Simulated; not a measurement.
## Single-point calculation of W15S28 (charge +2) (part 2 of 2)

Continued. System: W15S28 (defect cell, 43 atoms in the cell, total charge +2). Method: DFT, PBE, dispersion d3bj, plane waves, norm-conserving potentials, no spin polarisation; cutoff 1006.8 eV, 2×2×2 k-mesh, Gaussian smearing of 0.01 eV. The structure derives from a Materials Project entry.

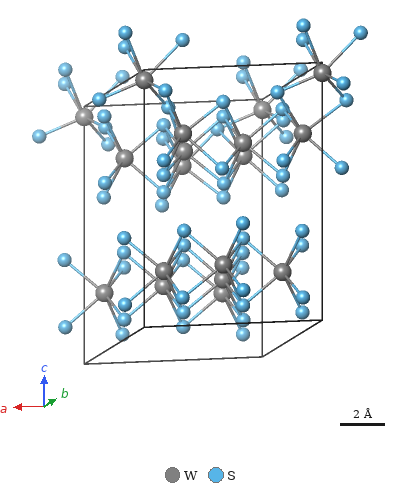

Fig. 1: The input geometry (ball-and-stick view of the cell of the calculation, seen at an oblique angle; bonded neighbours outside the cell are drawn too).

Output, continued:
```
  k-point 0: bands = ["-62.0822", "-62.0649", "-62.0552", "-62.0552", "-62.0325", "-62.0322", "-62.0253", "-62.0253", "-62.0237", "-62.0237", "-61.9775", "-61.9717", "-61.9717", "-61.9234", "-61.7715", "-26.4279", "-26.4190", "-26.4157", "-26.4157", "-26.3991", "-26.3991", "-26.3913", "-26.3773", "-26.3773", "-26.3601", "-26.3567", "-26.3421", "-26.3421", "-26.3043", "-26.3043", "-26.2997", "-26.2733", "-26.2704", "-26.2704", "-26.2699", "-26.2420", "-26.2420", "-26.2350", "-26.2350", "-26.2191",
      "-26.2124", "-26.2096", "-26.2096", "-26.2060", "-26.1957", "-26.1957", "-26.1788", "-26.1755", "-26.1755", "-26.1706", "-26.1492", "-26.1492", "-26.1324", "-26.1184", "-26.1184", "-26.0844", "-26.0844", "-26.0603", "-26.0603", "-26.0501", "-3.2474", "-2.8253", "-1.8505", "-1.8031", "-1.8031", "-1.3684", "-1.3664", "-1.3664", "-1.1484", "-1.1472", "-1.0478", "-1.0478", "-0.9606", "-0.9170", "-0.9170", "-0.8840", "-0.7508", "-0.7258", "-0.7258", "-0.6527",
      "-0.6466", "-0.6466", "-0.4966", "-0.4966", "-0.4781", "-0.4059", "-0.3976", "-0.3976", "4.6427", "5.3018", "5.6339", "5.6339", "5.7774", "5.7774", "5.8905", "5.9610", "5.9921", "5.9921", "6.0870", "6.2461", "6.2461", "6.3006", "6.6271", "6.6271", "6.6603", "6.6603", "6.7206", "6.8811", "6.8969", "6.8969", "6.9435", "7.0635", "7.0956", "7.0956", "7.1735", "7.1874", "7.1874", "7.2335", "7.2335", "7.2634",
      "7.4850", "7.4850", "7.7861", "7.8669", "7.8669", "7.9300", "7.9512", "7.9735", "7.9735", "8.0496", "8.0496", "8.1334", "8.4412", "8.4412", "8.4721", "8.5086", "8.5086", "8.5636", "8.7012", "8.9027", "8.9027", "9.1509", "9.1509", "9.1641", "9.2063", "9.2063", "9.3058", "9.3058", "9.3191", "9.3911", "9.3911", "9.4581", "9.5193", "9.5193", "9.5785", "9.7057", "9.7057", "9.8133", "9.9011", "9.9011",
      "10.0317", "10.1460", "10.1460", "10.2545", "10.2545", "10.2548", "10.2774", "10.3795", "10.3795", "10.4749", "10.4749", "10.6722", "10.9877", "11.0378", "11.0378", "11.1018", "11.1018", "11.1530", "11.1837", "11.1837", "11.1887", "11.2096", "11.2096", "11.2950", "11.3309", "12.4142", "12.8841", "12.8841", "12.9503", "13.2307", "13.2307", "13.6784", "13.8452", "13.8452", "13.8826", "14.2007", "14.2007", "14.6100", "14.6100", "14.7511",
      "14.7511", "14.7520", "14.8250", "14.8250", "14.8521", "14.9054", "14.9549", "14.9549", "15.0015", "15.0225", "15.0225", "15.0700", "15.0830", "15.0830", "15.1132", "15.1132", "15.1519", "15.1519"]
  k-point 1: bands = ["-62.0822", "-62.0649", "-62.0552", "-62.0552", "-62.0325", "-62.0322", "-62.0253", "-62.0253", "-62.0237", "-62.0237", "-61.9775", "-61.9717", "-61.9717", "-61.9234", "-61.7715", "-26.4279", "-26.4190", "-26.4157", "-26.4157", "-26.3991", "-26.3991", "-26.3913", "-26.3773", "-26.3773", "-26.3601", "-26.3567", "-26.3421", "-26.3421", "-26.3043", "-26.3043", "-26.2997", "-26.2733", "-26.2704", "-26.2704", "-26.2699", "-26.2420", "-26.2420", "-26.2350", "-26.2350", "-26.2191",
      "-26.2124", "-26.2096", "-26.2096", "-26.2060", "-26.1957", "-26.1957", "-26.1788", "-26.1755", "-26.1755", "-26.1706", "-26.1492", "-26.1492", "-26.1324", "-26.1184", "-26.1184", "-26.0844", "-26.0844", "-26.0603", "-26.0603", "-26.0501", "-3.1932", "-2.9330", "-1.8019", "-1.8019", "-1.6302", "-1.5062", "-1.3620", "-1.3620", "-1.1441", "-1.0898", "-1.0468", "-1.0381", "-1.0381", "-0.9823", "-0.9763", "-0.9763", "-0.7058", "-0.7058", "-0.6727", "-0.5704",
      "-0.5704", "-0.5364", "-0.5243", "-0.4905", "-0.4905", "-0.4719", "-0.4564", "-0.4564", "4.9430", "5.2412", "5.6258", "5.6680", "5.6680", "5.8171", "5.8171", "5.9185", "6.0139", "6.0139", "6.0496", "6.1742", "6.1742", "6.1995", "6.4902", "6.4902", "6.6340", "6.6340", "6.6763", "6.8826", "6.8962", "6.9739", "6.9739", "7.0093", "7.0426", "7.0426", "7.1845", "7.1845", "7.3200", "7.3322", "7.3322", "7.4964",
      "7.5483", "7.5483", "7.5492", "7.6296", "7.6368", "7.6368", "7.9739", "7.9739", "8.1660", "8.3251", "8.3251", "8.4937", "8.4977", "8.4977", "8.5636", "8.5772", "8.5776", "8.5776", "8.8030", "8.8030", "9.0322", "9.1502", "9.1502", "9.2019", "9.2019", "9.2765", "9.2985", "9.2985", "9.3983", "9.4265", "9.4265", "9.4659", "9.4809", "9.4809", "9.5166", "9.6801", "9.6801", "9.7007", "9.8543", "9.8543",
      "10.0245", "10.0859", "10.1061", "10.1061", "10.1136", "10.1734", "10.1734", "10.2090", "10.4102", "10.4102", "10.4485", "10.4485", "10.7465", "11.0667", "11.0667", "11.0749", "11.1281", "11.1281", "11.1882", "11.1882", "11.1931", "11.1941", "11.1941", "11.3033", "11.9258", "12.3690", "12.9013", "12.9013", "12.9298", "13.2939", "13.2939", "13.8458", "14.0384", "14.0384", "14.1637", "14.2391", "14.2391", "14.2943", "14.3233", "14.3233",
      "14.4478", "14.4478", "14.5154", "14.8246", "14.8246", "14.9519", "14.9519", "15.0331", "15.0417", "15.0654", "15.0654", "15.1023", "15.1023", "15.1543", "15.1543", "15.1692", "15.1805", "15.1805"]
  k-point 2: bands = ["-62.0817", "-62.0651", "-62.0556", "-62.0551", "-62.0332", "-62.0314", "-62.0251", "-62.0247", "-62.0243", "-62.0238", "-61.9778", "-61.9717", "-61.9714", "-61.9233", "-61.7715", "-26.4859", "-26.4391", "-26.4383", "-26.4345", "-26.4022", "-26.3884", "-26.3806", "-26.3782", "-26.3513", "-26.3491", "-26.3228", "-26.3207", "-26.3116", "-26.3055", "-26.2878", "-26.2830", "-26.2774", "-26.2723", "-26.2708", "-26.2568", "-26.2544", "-26.2445", "-26.2430", "-26.2387", "-26.2249",
      "-26.2169", "-26.2055", "-26.2014", "-26.1975", "-26.1896", "-26.1875", "-26.1840", "-26.1779", "-26.1724", "-26.1523", "-26.1500", "-26.1461", "-26.1404", "-26.1306", "-26.1120", "-26.1044", "-26.0851", "-26.0848", "-26.0757", "-26.0495", "-2.8067", "-2.5873", "-2.3269", "-2.2277", "-1.9658", "-1.6710", "-1.5228", "-1.4459", "-1.3877", "-1.3211", "-1.1109", "-1.0169", "-0.9403", "-0.8841", "-0.8489", "-0.7765", "-0.6921", "-0.6514", "-0.5634", "-0.5413",
      "-0.4860", "-0.4827", "-0.4208", "-0.3691", "-0.3456", "-0.3371", "-0.2581", "-0.2413", "4.7784", "5.2015", "5.4143", "5.4654", "5.5604", "5.6372", "5.7233", "5.8453", "5.8988", "6.0770", "6.1548", "6.1998", "6.2894", "6.2969", "6.4007", "6.4133", "6.4373", "6.5095", "6.5919", "6.6512", "6.7428", "6.8103", "6.8559", "7.0105", "7.0350", "7.1505", "7.1872", "7.2972", "7.3819", "7.4612", "7.5843", "7.7352",
      "7.7963", "7.8148", "7.8531", "7.8889", "7.8977", "7.9489", "7.9531", "7.9858", "8.0453", "8.0971", "8.2060", "8.2408", "8.3732", "8.4604", "8.5060", "8.5725", "8.6201", "8.6333", "8.6687", "8.7642", "8.7714", "8.8381", "8.8795", "8.9890", "9.0601", "9.1447", "9.3345", "9.3754", "9.4442", "9.4643", "9.5069", "9.6190", "9.6310", "9.6494", "9.7137", "9.7340", "9.7491", "9.7587", "9.8483", "9.9002",
      "9.9462", "10.0100", "10.0600", "10.1177", "10.1894", "10.2765", "10.3465", "10.3937", "10.5572", "10.6505", "10.7456", "10.8163", "10.8316", "10.8492", "10.9600", "10.9845", "11.0411", "11.0777", "11.2368", "11.2902", "11.3448", "11.4929", "11.5361", "11.5721", "11.7000", "11.7668", "12.7945", "12.8460", "13.1103", "13.1856", "13.2950", "13.7966", "13.9119", "14.0638", "14.1438", "14.3299", "14.3512", "14.4265", "14.4582", "14.4757",
      "14.5260", "14.5632", "14.6062", "14.6435", "14.6632", "14.6989", "14.7658", "14.7748", "14.8061", "14.8220", "14.8944", "14.9257", "14.9656", "14.9926", "15.0674", "15.0734", "15.1242", "15.1340"]
  k-point 3: bands = ["-62.0817", "-62.0651", "-62.0556", "-62.0551", "-62.0332", "-62.0314", "-62.0251", "-62.0247", "-62.0243", "-62.0238", "-61.9778", "-61.9717", "-61.9714", "-61.9233", "-61.7715", "-26.4859", "-26.4391", "-26.4383", "-26.4345", "-26.4022", "-26.3884", "-26.3806", "-26.3782", "-26.3513", "-26.3491", "-26.3228", "-26.3207", "-26.3116", "-26.3055", "-26.2878", "-26.2830", "-26.2774", "-26.2723", "-26.2708", "-26.2568", "-26.2544", "-26.2445", "-26.2430", "-26.2387", "-26.2249",
      "-26.2169", "-26.2055", "-26.2014", "-26.1975", "-26.1896", "-26.1875", "-26.1840", "-26.1779", "-26.1724", "-26.1523", "-26.1500", "-26.1461", "-26.1404", "-26.1306", "-26.1120", "-26.1044", "-26.0851", "-26.0848", "-26.0757", "-26.0495", "-2.7722", "-2.5525", "-2.4145", "-2.2992", "-1.9576", "-1.5939", "-1.4942", "-1.4368", "-1.3550", "-1.3164", "-1.0933", "-1.0683", "-0.9682", "-0.8424", "-0.8054", "-0.7574", "-0.7105", "-0.6413", "-0.6247", "-0.5664",
      "-0.5297", "-0.4572", "-0.4353", "-0.3731", "-0.3486", "-0.3215", "-0.2604", "-0.2459", "4.8498", "5.3032", "5.3534", "5.6044", "5.6781", "5.7584", "5.8337", "5.8833", "5.9155", "6.0209", "6.0604", "6.1015", "6.1823", "6.2046", "6.2567", "6.3033", "6.3752", "6.3853", "6.4139", "6.5643", "6.6335", "6.7115", "6.7491", "7.0182", "7.1385", "7.1843", "7.2552", "7.3450", "7.5121", "7.5638", "7.5866", "7.6474",
      "7.6936", "7.7559", "7.8420", "7.8788", "7.9290", "7.9666", "8.0066", "8.0707", "8.2700", "8.3305", "8.3615", "8.4448", "8.4912", "8.5707", "8.5929", "8.6144", "8.6452", "8.7086", "8.7299", "8.7789", "8.8019", "8.8107", "8.8361", "8.8498", "8.9841", "9.1409", "9.3390", "9.3520", "9.4023", "9.4598", "9.4990", "9.5525", "9.6206", "9.6253", "9.6456", "9.7030", "9.7179", "9.7244", "9.7466", "9.8478",
      "9.8798", "10.0143", "10.0362", "10.1372", "10.1683", "10.2103", "10.3184", "10.4451", "10.5124", "10.5597", "10.6360", "10.7376", "10.7885", "10.8303", "10.8713", "10.9573", "11.0097", "11.0313", "11.2815", "11.3497", "11.4206", "11.5849", "11.5959", "11.6287", "11.6637", "11.6818", "12.7567", "12.8498", "13.1644", "13.2608", "13.3028", "13.9900", "14.0629", "14.1991", "14.2634", "14.3091", "14.3281", "14.3629", "14.4047", "14.4233",
      "14.4485", "14.5038", "14.5196", "14.6092", "14.6577", "14.7261", "14.7391", "14.8065", "14.8249", "14.8418", "14.9054", "14.9683", "14.9955", "15.0270", "15.0552", "15.1175", "15.1933", "15.2119"]
```

Key numbers:

| quantity | value |
| --- | --- |
| outcome | converged |
| electrons treated | 376 |
| free energy | −39417.0343 eV |
| Fermi energy | 12.917 eV |
| gap on the k-point mesh | 0.03 eV |
| largest force (length of the vector) | 0.013 eV/Å |
| hardware | 4 threads of Arm Neoverse N1, 54 GiB of memory available, shared host |
| wall time | 2.1 min (CPU time 8.3 min) |
| peak memory | 4 GiB |

Settings noted for this run: hamiltonian.pseudopotentials set to {"kind": "nc"}; basis.ecutwfc removed. Spin–orbit coupling is left out, which matters for W.
